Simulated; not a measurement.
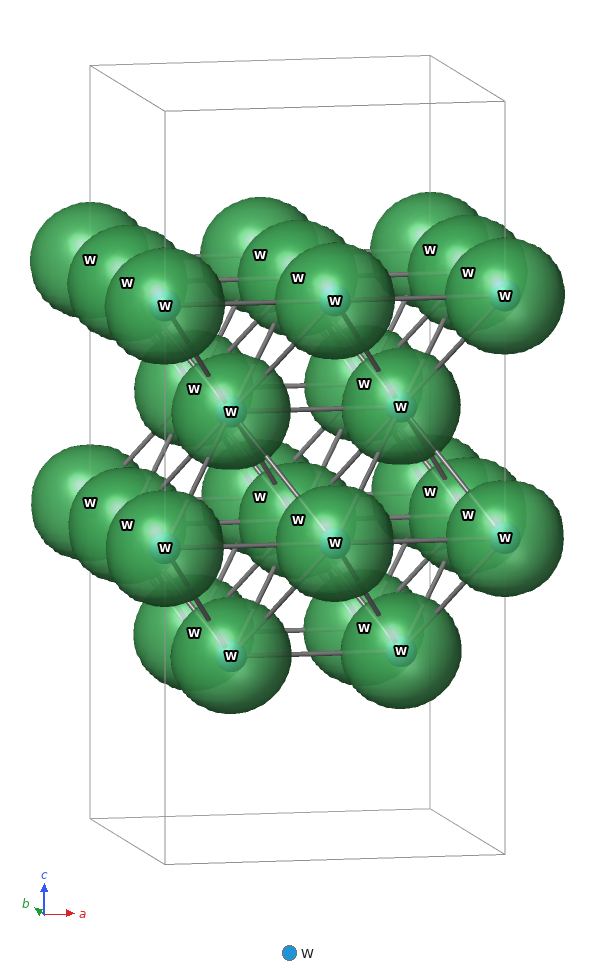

Figure. W (slab). Isosurface of the valence pseudo-density at 0.8 e/Å³ (green), seen slightly off an axis. Sticks mark near contacts.

Level of theory: DFT r2SCAN, scalar-relativistic, plane waves, PAW.

The density is the valence pseudo-density of a PAW calculation; it isn't the true density close to the nuclei.

**Which contacts does the surface bridge?**

At this value the density breaks into separate islands; it holds about 65 % of the electrons treated as valence (semicore included). It bridges none of the near contacts. It is pinched off along the sampled W–W (2.82 Å) contacts. On the grid the lowest density along these lines, outside the cores, is 0.37 e/Å³ (W–W, 2.82 Å).

**Metal or insulator at this level of theory?**

It has no gap at the Fermi level at this level of theory.

A run of the r2SCAN relaxation behind this (4 atoms in its input) needed 58 s on 2 threads of Arm Neoverse V1, with a peak memory of 0.86 GiB. The host was shared with other jobs. The program was a development build.
